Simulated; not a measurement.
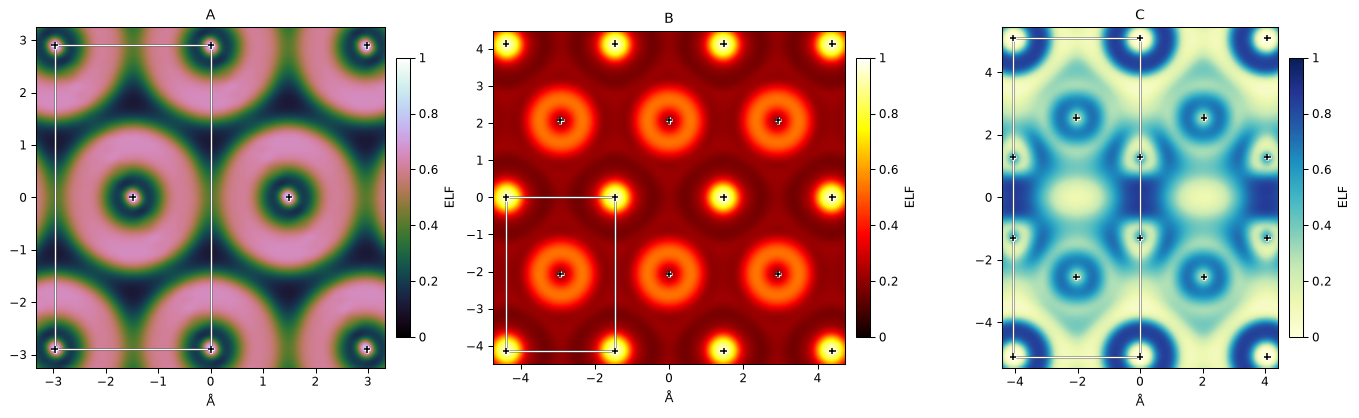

The electron localisation function of 3 systems, each on a plane through atoms (crosses mark nuclei in the plane).

All numbers below come from DFT LDA, scalar-relativistic, plane waves, PAW.

System 1: CuPd, the (101̄) plane of the conventional cell. Space group Pm-3m; computed without spin polarisation.

System 2: LaSi2Ir2, the (010) plane of the conventional cell. Space group I4/mmm; computed without spin polarisation.

```xyz
10
Lattice="4.0758 0.0000 0.0000 0.0000 4.0758 0.0000 0.0000 0.0000 10.1997" Properties=species:S:1:pos:R:3 pbc="T T T"
La    0.0000    0.0000    0.0000
La    2.0379    2.0379    5.0999
Si    0.0000    0.0000    3.8049
Si    2.0379    2.0379    8.9048
Si    0.0000    0.0000    6.3948
Si    2.0379    2.0379    1.2950
Ir    0.0000    2.0379    2.5499
Ir    2.0379    0.0000    7.6498
Ir    2.0379    0.0000    2.5499
Ir    0.0000    2.0379    7.6498
```

System 3: I, the (011̄) plane of the conventional cell. Space group I4/mmm; computed pressure about 32 GPa in this cell; computed without spin polarisation.

```cif
data_structure
_symmetry_space_group_name_H-M 'P 1'
_symmetry_Int_Tables_number 1
_cell_length_a 2.9780
_cell_length_b 2.9793
_cell_length_c 4.9745
_cell_angle_alpha 90.000
_cell_angle_beta 90.000
_cell_angle_gamma 90.000
_cell_volume 44.14
loop_
_atom_site_label
_atom_site_type_symbol
_atom_site_fract_x
_atom_site_fract_y
_atom_site_fract_z
_atom_site_occupancy
I1 I 0.00000 0.00000 0.00000 1
I2 I 0.50000 0.50000 0.50000 1
```

Q: Which map belongs to which system?

A: Panel A is system 3, I: the plane holds I. I–I (2.98 Å): the ELF is about 0.40 at the midpoint. Panel B is system 1, CuPd: the plane holds Cu and Pd. Cu–Pd (2.54 Å): the ELF is about 0.20 at the midpoint (no shared electron pair shows on this line). Panel C is system 2, LaSi2Ir2: the plane holds La, Si and Ir. Si–Ir (2.39 Å): the ELF peaks at about 0.65 in the valence shell of Si, 0.9 Å from its nucleus, and is about 0.45 at the midpoint.

Run times: 3 timed runs behind this (LDA cell relaxation) took 7.5 s to 1.8 min of wall time each, on 1 to 2 threads of AMD EPYC 9R14 (Zen 4) or Intel Xeon Platinum 8488C (Sapphire Rapids). Launch command of the longest: `dft run input.yaml --threads 1 --pin off --max-ram 2560MiB --backend cpu --events-out ev --progress --plain --runs-dir out`. The hosts were shared, so the times are rough. The program was a development build.
